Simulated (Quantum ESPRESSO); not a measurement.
# Projected density-of-states run, with input and output: ZrN (part 1 of 3)

System: ZrN (Fm-3m, 2 atoms in the cell).
Method: Kohn-Sham DFT of a periodic cell, HLE16, spin-orbit coupling, PseudoDojo 0.4 FR PBE stringent (Quantum ESPRESSO 7.5).

The structure derives from an entry of the Crystallography Open Database.

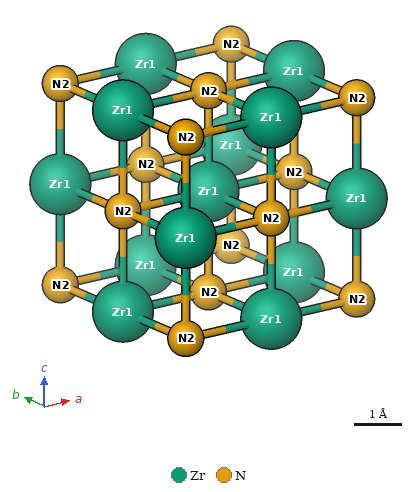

*The structure (ball-and-stick view of the cell 4 times as large as that of the calculation, set on its symmetry axes, seen at an oblique angle; atoms are numbered from 1 in the order of the input). An atom can appear more than once, as a periodic image.*

Near neighbours in the periodic cell (some may lie outside the picture): Zr has 6 N at 2.30 Å; N has 6 Zr at 2.30 Å.

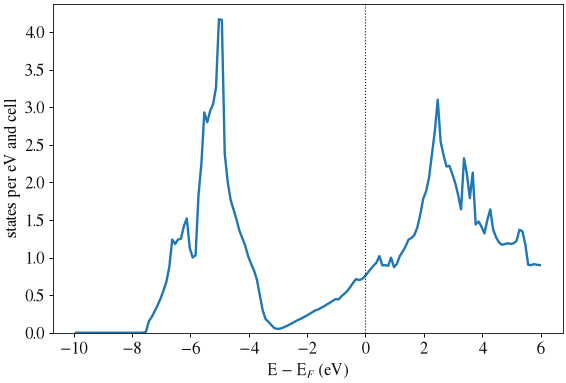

*Density of states from the levels on the mesh of the run, whose fine structure reflects that mesh, with energies from the Fermi level of the run.*

At the top of the window the curve may fall because the computed bands end.

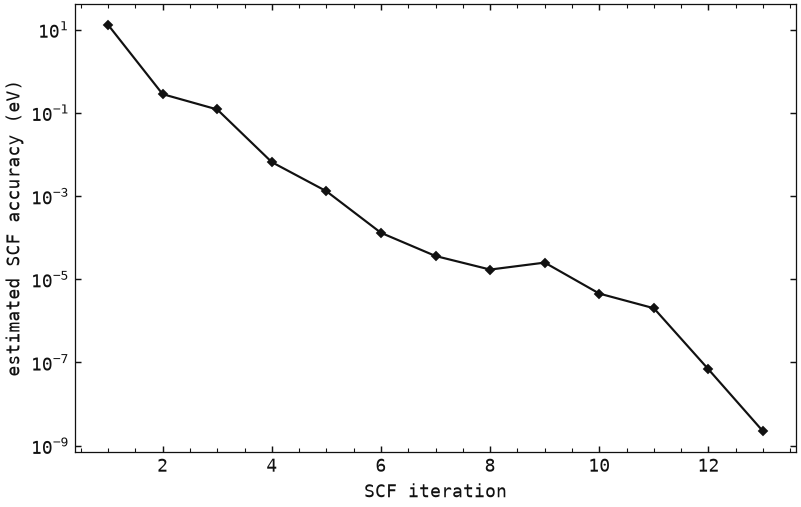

*Convergence of the self-consistent field: estimated SCF accuracy against the iteration.*

The field takes 13 iterations in all.

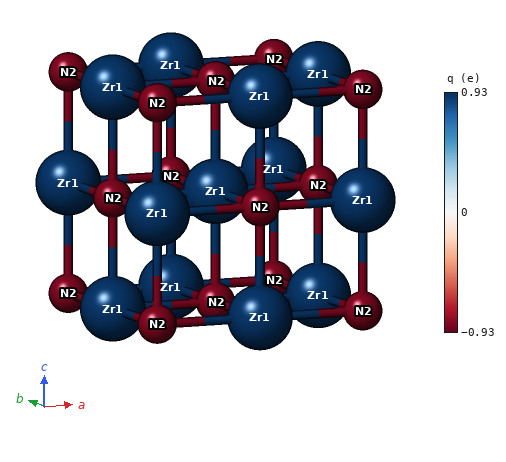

*Löwdin charges, as the colour of each atom (ball-and-stick view of the cell 4 times as large as that of the calculation, set on its symmetry axes, seen slightly off an axis; atoms are numbered from 1 in the order of the input).*

By element: Zr +0.89 and N −0.85 e.

The input that produced these results follows, with the program's output.

## Input file
```
&CONTROL
  calculation = 'scf'
  prefix = 'pwscf'
  outdir = './tmp'
  pseudo_dir = './pseudo'
  tprnfor = .true.
  tstress = .true.
  disk_io = 'low'
/
&SYSTEM
  ibrav = 0
  nat = 2
  ntyp = 2
  ecutwfc = 84
  nbnd = 36
  input_dft = 'XC-000I-000I-545L-000I-000I-000I'
  occupations = 'smearing'
  smearing = 'fd'
  degauss = 0.00183747
  noncolin = .true.
  lspinorb = .true.
  starting_magnetization(1) = 0.0417
  angle1(1) = 0
  angle2(1) = 0
  starting_magnetization(2) = 0
/
&ELECTRONS
  conv_thr = 4d-10
  electron_maxstep = 120
  mixing_beta = 0.3
/
ATOMIC_SPECIES
Zr    91.2240 Zr.upf
N     14.0070 N.upf
CELL_PARAMETERS bohr
   0.0000000000    4.3463700866    4.3463700866
   4.3463700866    0.0000000000    4.3463700866
   4.3463700866    4.3463700866    0.0000000000
ATOMIC_POSITIONS bohr
Zr     4.3463700866    4.3463700866    4.3463700866
N      0.0000000000    0.0000000000    0.0000000000
K_POINTS automatic
7 7 7 0 0 0
```

## File nscf.in
```
&CONTROL
  calculation = 'nscf'
  prefix = 'pwscf'
  outdir = './tmp'
  pseudo_dir = './pseudo'
  disk_io = 'low'
/
&SYSTEM
  ibrav = 0
  nat = 2
  ntyp = 2
  ecutwfc = 84
  nbnd = 36
  input_dft = 'XC-000I-000I-545L-000I-000I-000I'
  occupations = 'tetrahedra_opt'
  noncolin = .true.
  lspinorb = .true.
  starting_magnetization(1) = 0.0417
  angle1(1) = 0
  angle2(1) = 0
  starting_magnetization(2) = 0
/
&ELECTRONS
  conv_thr = 1d-08
  electron_maxstep = 120
  mixing_beta = 0.3
/
ATOMIC_SPECIES
Zr    91.2240 Zr.upf
N     14.0070 N.upf
CELL_PARAMETERS bohr
   0.0000000000    4.3463700866    4.3463700866
   4.3463700866    0.0000000000    4.3463700866
   4.3463700866    4.3463700866    0.0000000000
ATOMIC_POSITIONS bohr
Zr     4.3463700866    4.3463700866    4.3463700866
N      0.0000000000    0.0000000000    0.0000000000
K_POINTS automatic
11 11 11 0 0 0
```

## File projwfc.in
```
&PROJWFC
  prefix = 'pwscf'
  outdir = './tmp'
  filpdos = 'p'
  Emin = 0
  Emax = 25
  DeltaE = 0.05
/
```

Launch command:
```bash
OMP_NUM_THREADS=1 pw.x -in pw.in > pw.out
OMP_NUM_THREADS=1 pw.x -in nscf.in > nscf.out
OMP_NUM_THREADS=1 projwfc.x -in projwfc.in > projwfc.out
```

## What the program printed
```
This program is part of the open-source Quantum ESPRESSO suite
     for quantum simulation of materials; please cite
         "P. Giannozzi et al., J. Phys.:Condens. Matter 21 395502 (2009);
         "P. Giannozzi et al., J. Phys.:Condens. Matter 29 465901 (2017);
         "P. Giannozzi et al., J. Chem. Phys. 152 154105 (2020);
          URL
     in publications or presentations arising from this work. More details at

     IMPORTANT: XC functional enforced from input :
     Exchange-correlation= XC-000I-000I-545L-000I-000I-000I
                           (   0   0   0 545   0   0   0)
     Any further DFT definition will be discarded
     Please, verify this is what you really want

     Fixed quantization axis for GGA:     0.000000    0.000000    1.000000
     Message from routine setup:
     using ibrav=0 with symmetry is DISCOURAGED, use correct ibrav instead

     G-vector sticks info
     --------------------
     sticks:   dense  smooth     PW     G-vecs:    dense   smooth      PW
     Sum         871     871    253                16961    16961    2741

     Using Slab Decomposition

     bravais-lattice index     =            0
     lattice parameter (alat)  =       6.1467  a.u.
     unit-cell volume          =     164.2140 (a.u.)^3
     number of atoms/cell      =            2
     number of atomic types    =            2
     number of electrons       =        17.00
     number of Kohn-Sham states=           36
     kinetic-energy cutoff     =      84.0000  Ry
     charge density cutoff     =     336.0000  Ry
     scf convergence threshold =      4.0E-10
     mixing beta               =       0.3000
     number of iterations used =            8  plain     mixing
     Exchange-correlation= XC-000I-000I-545L-000I-000I-000I
                           (   0   0   0 545   0   0   0)
     Noncollinear calculation with spin-orbit

     celldm(1)=   6.146696  celldm(2)=   0.000000  celldm(3)=   0.000000
     celldm(4)=   0.000000  celldm(5)=   0.000000  celldm(6)=   0.000000

     crystal axes: (cart. coord. in units of alat)
               a(1) = (   0.000000   0.707107   0.707107 )
               a(2) = (   0.707107   0.000000   0.707107 )
               a(3) = (   0.707107   0.707107   0.000000 )

     reciprocal axes: (cart. coord. in units 2 pi/alat)
               b(1) = ( -0.707107  0.707107  0.707107 )
               b(2) = (  0.707107 -0.707107  0.707107 )
               b(3) = (  0.707107  0.707107 -0.707107 )

     PseudoPot. # 1 for Zr read from file:
     Zr.upf
     Pseudo is Norm-conserving + core correction, Zval = 12.0
     Generated using ONCVPSP code by D. R. Hamann
     Using radial grid of 1622 points, 10 beta functions with:
                l(1) =   0
                l(2) =   0
                l(3) =   1
                l(4) =   1
                l(5) =   1
                l(6) =   1
                l(7) =   2
                l(8) =   2
                l(9) =   2
               l(10) =   2

     PseudoPot. # 2 for N  read from file:
     N.upf
     Pseudo is Norm-conserving + core correction, Zval =  5.0
     Generated using ONCVPSP code by D. R. Hamann
     Using radial grid of 1058 points,  6 beta functions with:
                l(1) =   0
                l(2) =   0
                l(3) =   1
                l(4) =   1
                l(5) =   1
                l(6) =   1

     atomic species   valence    mass     pseudopotential
     Zr               12.00    91.22400     Zr( 1.00)
     N                 5.00    14.00700     N ( 1.00)

     16 Sym. Ops., with inversion, found

   Cartesian axes

     site n.     atom                  positions (alat units)
         1        Zr     tau(   1) = (   0.7071068   0.7071068   0.7071068  )
         2        N      tau(   2) = (   0.0000000   0.0000000   0.0000000  )

     number of k points=    40  Fermi-Dirac smearing, width (Ry)=  0.0018
                       cart. coord. in units 2pi/alat
        k(    1) = (   0.0000000   0.0000000   0.0000000), wk =   0.0029155
        k(    2) = (   0.1010153   0.1010153  -0.1010153), wk =   0.0233236
        k(    3) = (   0.2020305   0.2020305  -0.2020305), wk =   0.0233236
        k(    4) = (   0.3030458   0.3030458  -0.3030458), wk =   0.0233236
        k(    5) = (   0.2020305  -0.0000000   0.0000000), wk =   0.0116618
        k(    6) = (   0.3030458   0.1010153  -0.1010153), wk =   0.0466472
        k(    7) = (   0.4040610   0.2020305  -0.2020305), wk =   0.0466472
        k(    8) = (  -0.2020305  -0.4040610   0.4040610), wk =   0.0466472
        k(    9) = (  -0.1010153  -0.3030458   0.3030458), wk =   0.0466472
        k(   10) = (  -0.0000000  -0.2020305   0.2020305), wk =   0.0233236
        k(   11) = (   0.4040610  -0.0000000   0.0000000), wk =   0.0116618
        k(   12) = (   0.5050763   0.1010153  -0.1010153), wk =   0.0466472
        k(   13) = (  -0.1010153  -0.5050763   0.5050763), wk =   0.0466472
        k(   14) = (   0.0000000  -0.4040610   0.4040610), wk =   0.0233236
        k(   15) = (   0.6060915  -0.0000000   0.0000000), wk =   0.0116618
        k(   16) = (  -0.0000000  -0.6060915   0.6060915), wk =   0.0233236
        k(   17) = (   0.4040610   0.2020305   0.0000000), wk =   0.0233236
        k(   18) = (  -0.2020305  -0.4040610   0.6060915), wk =   0.0466472
        k(   19) = (  -0.1010153  -0.5050763   0.7071068), wk =   0.0233236
        k(   20) = (  -0.0000000  -0.4040610   0.6060915), wk =   0.0233236
        k(   21) = (   0.0000000  -0.0000000   0.2020305), wk =   0.0058309
        k(   22) = (   0.1010153  -0.1010153   0.3030458), wk =   0.0233236
        k(   23) = (   0.2020305  -0.2020305   0.4040610), wk =   0.0233236
        k(   24) = (  -0.4040610   0.4040610  -0.2020305), wk =   0.0233236
        k(   25) = (  -0.3030458   0.3030458  -0.1010153), wk =   0.0233236
        k(   26) = (  -0.2020305   0.2020305  -0.0000000), wk =   0.0116618
        k(   27) = (   0.0000000  -0.0000000   0.4040610), wk =   0.0058309
        k(   28) = (   0.1010153  -0.1010153   0.5050763), wk =   0.0233236
        k(   29) = (  -0.5050763   0.5050763  -0.1010153), wk =   0.0233236
        k(   30) = (  -0.4040610   0.4040610  -0.0000000), wk =   0.0116618
        k(   31) = (   0.0000000  -0.0000000   0.6060915), wk =   0.0058309
        k(   32) = (  -0.6060915   0.6060915  -0.0000000), wk =   0.0116618
        k(   33) = (   0.2020305  -0.0000000   0.4040610), wk =   0.0233236
        k(   34) = (  -0.0000000   0.4040610   0.2020305), wk =   0.0233236
        k(   35) = (  -0.4040610   0.6060915  -0.2020305), wk =   0.0466472
        k(   36) = (   0.6060915  -0.2020305  -0.4040610), wk =   0.0466472
        k(   37) = (  -0.5050763   0.7071068  -0.1010153), wk =   0.0233236
        k(   38) = (   0.7071068  -0.1010153  -0.5050763), wk =   0.0233236
        k(   39) = (  -0.4040610   0.6060915  -0.0000000), wk =   0.0233236
        k(   40) = (   0.6060915  -0.0000000  -0.4040610), wk =   0.0233236

     Dense  grid:    16961 G-vectors     FFT dimensions: (  36,  36,  36)

     WARNING: libxc functional with ID  545 depends
      on external parameters: check the user_guide of
      QE if you need to modify them or to check their
      default values.
     Generating pointlists ...
     new r_m :   0.2917 (alat units)  1.7929 (a.u.) for type    1
     new r_m :   0.2917 (alat units)  1.7929 (a.u.) for type    2

     Initial potential from superposition of free atoms

     starting charge      16.9976, renormalised to      17.0000

 ==============================================================================
     atom number    1 relative position :    0.7071   0.7071   0.7071
     charge :     8.477815  (integrated on a sphere of radius 0.292)
     magnetization :          0.000000    0.000000    0.349349
     magnetization/charge:    0.000000    0.000000    0.041207
     polar coord.: r, theta, phi [deg] :     0.349349    0.000000  360.000000

 ==============================================================================

 ==============================================================================
     atom number    2 relative position :    0.0000   0.0000   0.0000
     charge :     4.682888  (integrated on a sphere of radius 0.292)
     magnetization :          0.000000    0.000000    0.026291
     magnetization/charge:    0.000000    0.000000    0.005614
     polar coord.: r, theta, phi [deg] :     0.026291    0.000000  360.000000

 ==============================================================================
     Starting wfcs are   28 randomized atomic wfcs +    8 random wfcs

     Self-consistent Calculation

     iteration #  1     ecut=    84.00 Ry     beta= 0.30
     Davidson diagonalization with overlap
     ethr =  1.00E-02,  avg # of iterations =  7.3

     total energy              =    -128.11606774 Ry
     estimated scf accuracy    <       0.95144448 Ry

     total magnetization       =     0.00    -0.00     0.13 Bohr mag/cell
     absolute magnetization    =     0.16 Bohr mag/cell

     iteration #  2     ecut=    84.00 Ry     beta= 0.30
     Davidson diagonalization with overlap
     ethr =  5.60E-03,  avg # of iterations =  1.3

     total energy              =    -128.26904802 Ry
     estimated scf accuracy    <       0.02094019 Ry

     total magnetization       =    -0.00    -0.00     0.11 Bohr mag/cell
     absolute magnetization    =     0.18 Bohr mag/cell

     iteration #  3     ecut=    84.00 Ry     beta= 0.30
     Davidson diagonalization with overlap
     ethr =  1.23E-04,  avg # of iterations =  3.4

     total energy              =    -128.27064485 Ry
     estimated scf accuracy    <       0.00853059 Ry

     total magnetization       =    -0.00    -0.00     0.10 Bohr mag/cell
     absolute magnetization    =     0.17 Bohr mag/cell

     iteration #  4     ecut=    84.00 Ry     beta= 0.30
     Davidson diagonalization with overlap
     ethr =  5.02E-05,  avg # of iterations =  2.2

     total energy              =    -128.27177517 Ry
     estimated scf accuracy    <       0.00047644 Ry

     total magnetization       =    -0.00    -0.00     0.07 Bohr mag/cell
     absolute magnetization    =     0.13 Bohr mag/cell

     iteration #  5     ecut=    84.00 Ry     beta= 0.30
     Davidson diagonalization with overlap
     ethr =  2.80E-06,  avg # of iterations =  4.9

     total energy              =    -128.27189727 Ry
     estimated scf accuracy    <       0.00009719 Ry

     total magnetization       =    -0.00     0.00     0.05 Bohr mag/cell
     absolute magnetization    =     0.11 Bohr mag/cell

     iteration #  6     ecut=    84.00 Ry     beta= 0.30
     Davidson diagonalization with overlap
     ethr =  5.72E-07,  avg # of iterations =  2.0

     total energy              =    -128.27194736 Ry
     estimated scf accuracy    <       0.00000922 Ry

     total magnetization       =    -0.00    -0.00     0.04 Bohr mag/cell
     absolute magnetization    =     0.09 Bohr mag/cell

     iteration #  7     ecut=    84.00 Ry     beta= 0.30
     Davidson diagonalization with overlap
     ethr =  5.42E-08,  avg # of iterations =  2.0
```

Run time: the Quantum ESPRESSO run behind this (2 atoms in its input) took 5.2 min of wall time on one thread of Intel Xeon at 2.8 GHz (Skylake/Cascade Lake). The host was shared, so the time is rough.
